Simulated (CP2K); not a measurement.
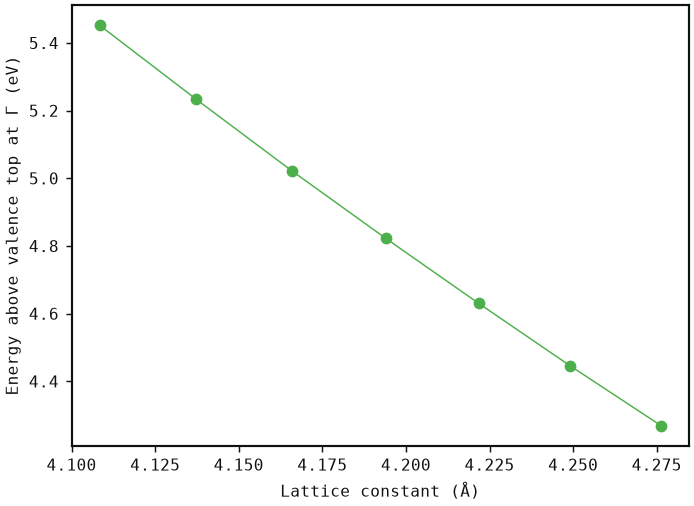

Lowest conduction level at Γ, counted from the valence-band top at Γ.

System: rocksalt MgO, space group Fm-3m (No. 225), 2 atoms in the primitive cell. The cell is scaled uniformly. CP2K; PBE, POTENTIAL_UZH Mg GTH-PBE-q10, O GTH-PBE-q6; TZVP-MOLOPT-PBE-GTH basis, no spin polarisation, no spin-orbit coupling, 11×11×11 k mesh, Fermi-Dirac smearing of 0.05 eV.

> How does this level move from a = 4.108 Å to a = 4.276 Å?

Γ falls by 1.18 eV.

> What is the deformation potential dE/d ln V?

A straight line against ln V has a slope of −9.8 eV at Γ.

The values:
| cell | Γ (eV) |
| --- | --- |
| a = 4.108 Å | 5.45 |
| a = 4.137 Å | 5.23 |
| a = 4.166 Å | 5.02 |
| a = 4.194 Å | 4.82 |
| a = 4.222 Å | 4.63 |
| a = 4.249 Å | 4.45 |
| a = 4.276 Å | 4.27 |

The basis of atomic orbitals isn't converged, which shifts gaps and empty levels. LDA, GGA and most meta-GGA functionals understate gaps. The cell is a database's computed one.

Run times: 7 timed runs behind this (PBE single point; inputs of 2 atoms) took 43 to 53 s of wall time each (median 47 s), on one thread of Arm Neoverse V1 or Intel Xeon 6975P-C (Granite Rapids). Launch command of the longest: `OMP_NUM_THREADS=1 cp2k.psmp -i mgo_eos.inp -o mgo_eos.out`. The hosts were shared with other jobs.
